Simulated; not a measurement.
System: Ag, space group Fm-3m (No. 225).

The given structure:
```xyz
1
Lattice="0.0000 2.0431 2.0431 2.0431 0.0000 2.0431 2.0431 2.0431 0.0000" Properties=species:S:1:pos:R:3 pbc="T T T"
Ag    0.0000    0.0000    0.0000
```

Computed with an electronic-structure code: periodic Kohn-Sham DFT of a crystal at fixed atoms, scaled to the stated factor times the given cell; pressure positive in compression. Level: PBE.

method frozen-core PAW; relativity scalar; k mesh 15×15×15; occupations Fermi–Dirac; smearing width 0.05 eV; wave cutoff 420 eV; PAW set soft_2.

V(given) is 17.06 Å³/atom.

What does the calculation give for the pressure against V/V(given)? The V/V(given) takes the values 0.941, 0.970, 1.000, 1.030, 1.060.

The pressure falls from 13.0 GPa at V/V(given) 0.941 to −1.2 GPa at 1.060, and changes sign near 1.046. The volume at zero pressure from a fit of the pressures is 17.8 Å³/atom. The bulk modulus from that fit is 89.3 GPa.

```tsv
V/V(given)	pressure (GPa)
0.941	13.0
0.970	8.4
1.000	4.6
1.030	1.4
1.060	-1.2
```

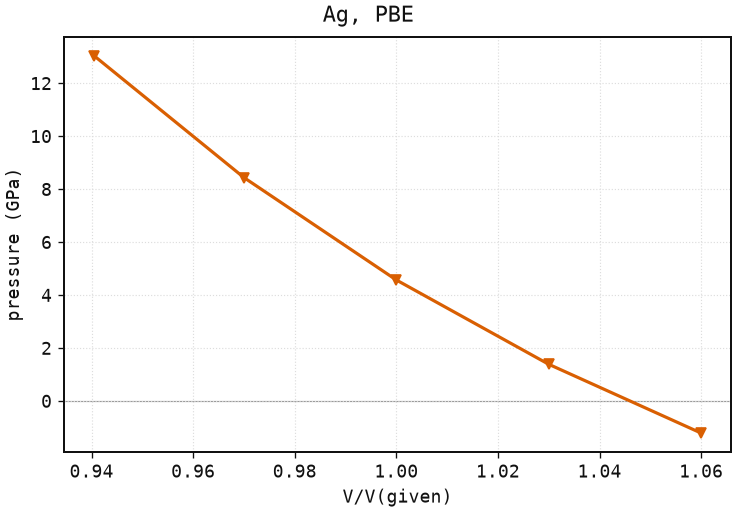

Cost: 5 timed runs behind this needed 1.3 to 4.4 s of wall time each (median 2.1 s), on one thread of Intel Xeon 6975P-C (Granite Rapids), where recorded. Some hosts were shared, so the times are rough. The program was a development build.
